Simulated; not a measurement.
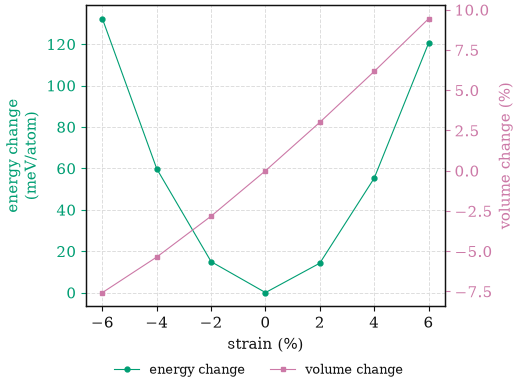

Plotted: energy change and volume change against strain for TaN, space group P6/mmm (No. 191).

Structure:
```yaml
crystal:
  lattice:
    - [5.20509, 0.00000, 0.00000]
    - [-2.60254, 4.50774, 0.00000]
    - [0.00000, 0.00000, 2.90359]
  atoms:
    - { symbol: Ta, position: [0.00000, 0.00000, 0.00000] }
    - { symbol: Ta, position: [0.33333, 0.66667, 0.50000] }
    - { symbol: Ta, position: [0.66667, 0.33333, 0.50000] }
    - { symbol: N, position: [0.50000, 0.00000, 0.00000] }
    - { symbol: N, position: [0.50000, 0.50000, 0.00000] }
    - { symbol: N, position: [0.00000, 0.50000, 0.00000] }
```

How it was computed, with an electronic-structure code: energy, stress and cell of a relaxed crystal along a series of strains, atoms and what the cell freedom names relaxed within the symmetry; plane waves with PAW datasets, Γ-centred k mesh; energies extrapolated to zero smearing. Level: PBEsol, no spin polarisation.

wave cutoff 420 eV; k mesh 12×12×12; occupations Gaussian; smearing width 0.1 eV; strain kind biaxial in the ab plane; cell freedom length and tilt of c free.

Q: Is the starting structure at a minimum along this coordinate?

A: Yes: the energy rises on both sides of the starting structure, which is therefore a minimum along this path.

Q: How does the volume change vary with strain?

A: It rises from −7.57 % at strain −6 % to 9.44 % at 6 %.

Q: Is there a gap?

A: No, the levels on the k mesh show a metal at every point.

Wall time of the runs with 6 atoms in the input: PBEsol single point, 14 s on one thread of Arm Neoverse V1; PBEsol cell relaxation (6 runs), 65 s to 2.4 min each on one thread of Arm Neoverse V2. Launch command: `dft run input.yaml --threads 1 --pin off --max-ram 2560MiB --backend cpu --events-out ev --progress --plain --runs-dir out`. The times give a sense of scale, and aren't a controlled comparison. The hosts were shared, and the program was a development build.
